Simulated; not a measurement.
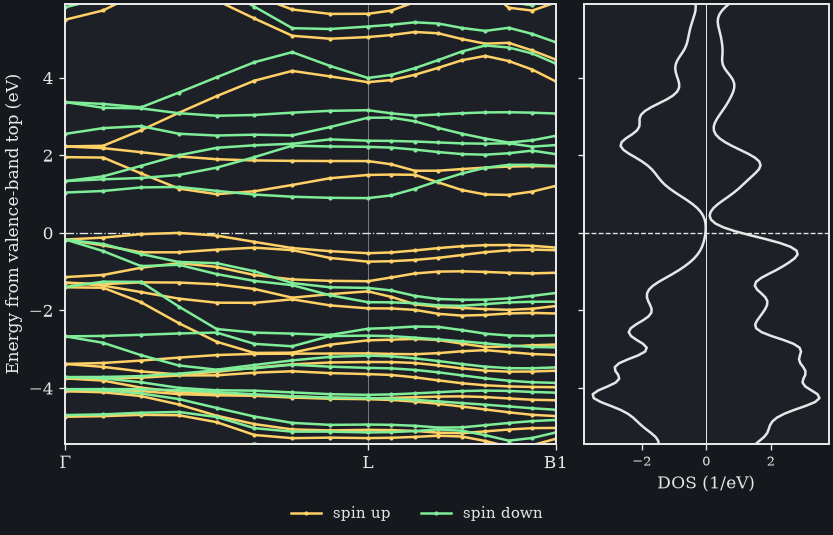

Band structure and density of states. Energies are counted from the top of the valence band. Spin-down states are drawn negative. The DOS curve is built from the levels of the k mesh with Gaussians 0.55 eV wide, which also blur the band edges; ripples of that width can come from the mesh.

System: CrAgS₂, space group R3m, 4 atoms in the primitive cell.

```
Ag Cr S
1.0
     1.74870    1.00961    6.82700
    -1.74870    1.00961    6.82700
     0.00000   -2.01922    6.82700
Ag Cr S
1 1 2
Direct
  0.84400 0.84400 0.84400
  0.00000 0.00000 0.00000
  0.26590 0.26590 0.26590
  0.72870 0.72870 0.72870
```

Method: PBEsol, all-electron LAPW, collinear spin, ferromagnetic start, no spin-orbit coupling, 9×9×9 k mesh, Fermi-Dirac smearing of 0.05 eV.

Read off the fundamental gap and say whether it is direct.

Answer. The material is gapped. The gap along this path is 0.90 eV and indirect, from the valence-band top between Γ and L to the conduction-band bottom at L; the smallest direct gap within one spin is 1.07 eV, between Γ and L. The top filled level has spin up and the bottom empty one spin down. Points of the k mesh that the path doesn't sample narrow it to 0.63 eV.

Is the cell magnetic? Give the net moment.

Answer. The two spin channels differ: the cell has a net moment of 3.0 μB, with spin up in the majority.

The run ends ferromagnetic, with 3.00 μB a cell. A cell with one magnetic atom can't hold antiferromagnetic order, which such compounds often take. LDA, GGA and most meta-GGA functionals understate gaps. The cell is at −4 GPa in this functional. In reduced coordinates of the cell that was run, L is (0.5, 0, 0) and B1 is (0.5, 0.181, −0.181).

The PBEsol band structure behind this (4 atoms in its input) took 1.9 min of wall time on 4 threads of Intel Xeon at 2.5 GHz (Skylake/Cascade Lake), with a peak memory of 1 GiB. The command was `dft run input.yaml --threads 4 --pin off --max-ram 12288MiB --backend cpu --events-out ev --progress --plain --runs-dir out`. The host was shared, so the time is rough. The program was a development build.
